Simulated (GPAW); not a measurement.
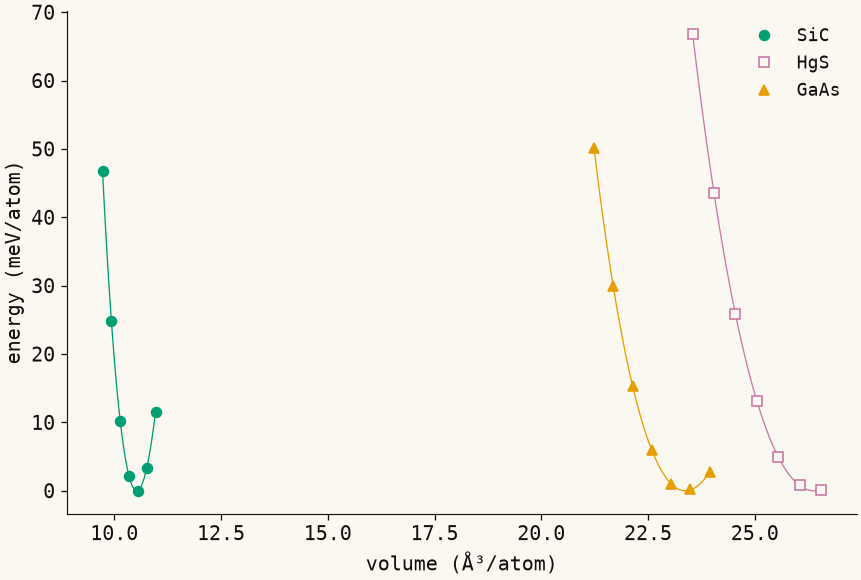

Plotted: energy against volume, with one curve for each compound, for GaAs, HgS and SiC (all in space group F-43m (No. 216)).

Method: PAW DFT in plane waves, on a grid or in atomic orbitals, no spin polarisation; energies at scaled volumes of the given cell, shape and fractions fixed, counted from the fit's minimum, third-order Birch-Murnaghan fit (GPAW 26.7.0). Level: vdW-DF-cx.

- occupations: Fermi–Dirac
- smearing width: 0.05 eV
- potentials: GPAW PAW data sets (gpaw data 1.2.1)

Settings that differ: SiC: wave cutoff 800 eV, k mesh 10×10×10; HgS: wave cutoff 600 eV, k mesh 6×6×6; GaAs: wave cutoff 600 eV, k mesh 8×8×8.

> Order the curves by fitted equilibrium volume, smallest first.

SiC 10.527, GaAs 23.375, HgS 26.387 Å³/atom.

> Order the curves by fitted bulk modulus, smallest first.

HgS 56.1, GaAs 67.1, SiC 215.1 GPa.

Caveats: spin-orbit coupling left out, heavy elements (HgS).

Cost: 3 timed runs behind this (vdW-DF-cx equation of state; inputs of 2 atoms) took 59 to 78 s of wall time each, on one thread of various Arm Neoverse and Intel Xeon processors. The hosts were shared, so the times are rough.
